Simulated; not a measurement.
System Zn2SeS (space group P-4m2, No. 115); source of the atomic positions: the end point of a relaxation with the program, DFT PBEsol, scalar-relativistic, plane waves, PAW.

```
Zn Se S
1.0
     3.88508    0.00000    0.00000
     0.00000    3.88508    0.00000
     0.00000    0.00000    5.49358
Zn Se S
2 1 1
Direct
  0.50000 0.00000 0.76331
  0.00000 0.50000 0.23669
  0.00000 0.00000 0.50000
  0.50000 0.50000 0.00000
```

Describe how the polyhedra about Zn are linked (bonds: S–Zn below 2.6 Å and Se–Zn below 2.7 Å).

Zn: ZnSe2S2 tetrahedron, sharing corners with twelve neighbours.

They form a three-dimensional framework of corner-sharing tetrahedra.

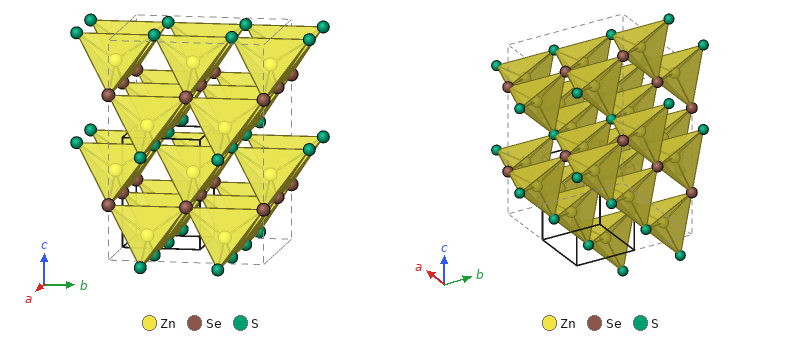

Polyhedra are drawn about Zn (bonds: S–Zn below 2.6 Å and Se–Zn below 2.7 Å); other atoms are plain spheres. Two views of the same piece.

A run of the PBEsol cell relaxation behind this (4 atoms in its input) took 61 s of wall time on one thread of AMD EPYC 7R43 (Zen 3), with a peak memory of 0.48 GiB. The host was shared with other jobs. The program was a development build.
